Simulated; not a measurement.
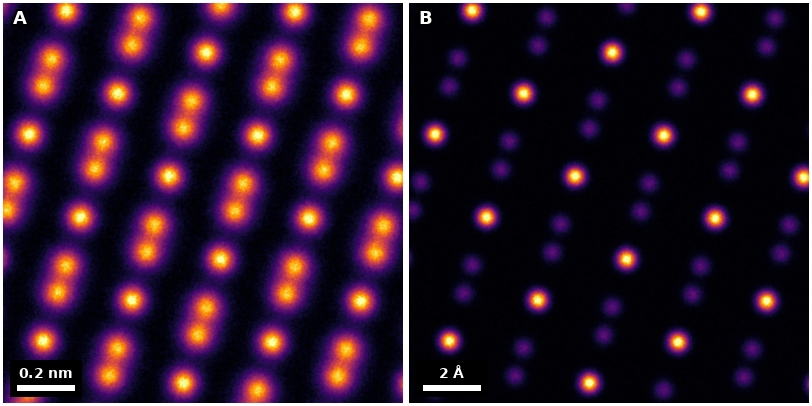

Two simulated images of the same area of K2PdC2 (P-3m1, No. 164) along [211], with a probe of 0.51 Å. One is incoherent Z contrast (Z^1.8 per atom), the other the projected potential of neutral atoms blurred by the probe (iDPC-like, thin sample). Brightness is counted from the darkest point of the image. Shot noise was added. Structure: the geometry given to an electronic-structure calculation, possibly off equilibrium.

**Which panel is which, and how can one tell?**

B is the Z-contrast image and A the potential image. The columns of 1 K + 1 C per repeat reach about 23 % of the brightest peak (1 Pd) in B but about 87 % in A, mainly since the potential grows much more slowly with atomic number.

Run time: the PBE single point behind this (5 atoms in its input) took 4.6 s of wall time on one thread (processor not recorded). The program was a development build.
